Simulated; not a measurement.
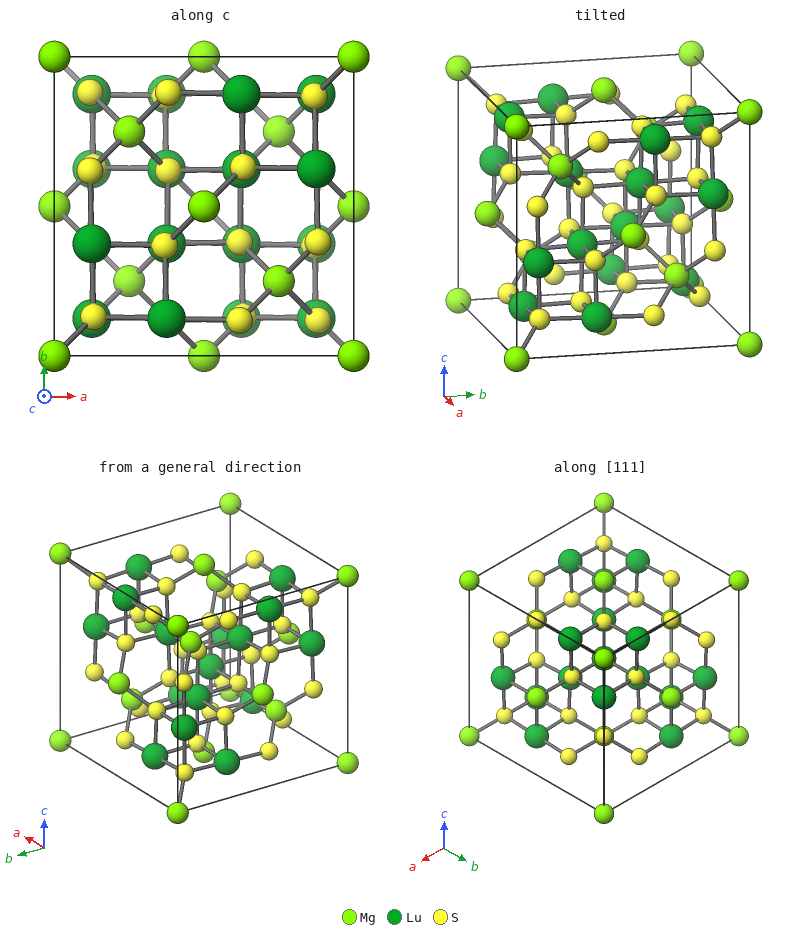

The crystal in a ball-and-stick representation, seen along the c axis, slightly off an axis, from a general direction and along [111]. The parallelepiped is the conventional unit cell.

Bond cut-offs: Lu–S up to 3.36 Å, Mg–S up to 3.12 Å (cut-off distances).

The composition is Lu2MgS4.

Identify the structure type.

Spinel.

Describe the environment of the S atoms.

Each S has three Lu and one Mg.

What lies around Mg?

Each Mg has four S in a tetrahedral arrangement.

Describe the bonded network.

The bonds build a three-dimensional framework.

The model was built from a structure listed in the Materials Project. Earlier steps of the study may have refined or changed the cell and positions. It was run through an electronic-structure code as a DFT input.

Run time: the run behind this (14 atoms in its input) took 49 s (wall time) on one thread of Arm Neoverse V1. The host was shared, so the time is rough. The program was a development build.
